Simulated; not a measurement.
Consider SiGe.

```
Si Ge
1.0
     3.77837    0.00000    0.00000
    -1.88918    3.27216    0.00000
     0.00000    0.00000    6.25321
Si Ge
2 2
Direct
  0.66667 0.33333 0.87421
  0.33333 0.66667 0.37421
  0.66667 0.33333 0.50079
  0.33333 0.66667 0.00079
```

Space group P6₃mc; a cell that goes back to a database of computed crystals (as listed there, or changed since), not necessarily the ambient phase; computed pressure about 7 GPa in this cell.

The calculation used DFT LDA, scalar-relativistic, plane waves, PAW.

**What can the converged valence pseudo-density and electron localisation function tell about the bonding?**

Si–Ge (2.34 Å): ρ at the midpoint is about 0.56 e/Å³; the ELF peaks at about 0.90 between the atoms: localised, covalent bonding.

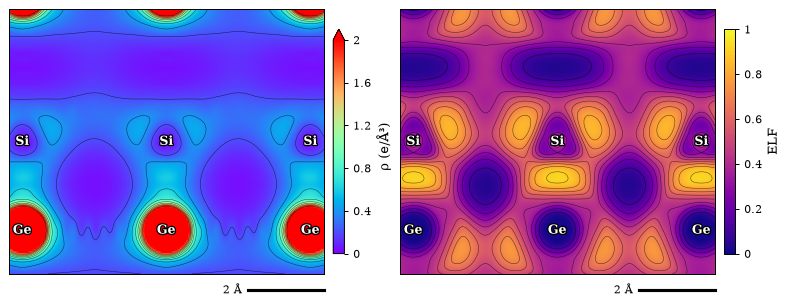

Computed valence pseudo-density and electron localisation function on the (100) plane of the conventional cell, in this order. 

Cost: the LDA cell relaxation behind this (4 atoms in its input) took 13 s of wall time on one thread of Intel Xeon 6975P-C (Granite Rapids), with a peak memory of 0.44 GiB. The host was shared with other jobs. The program was a development build.
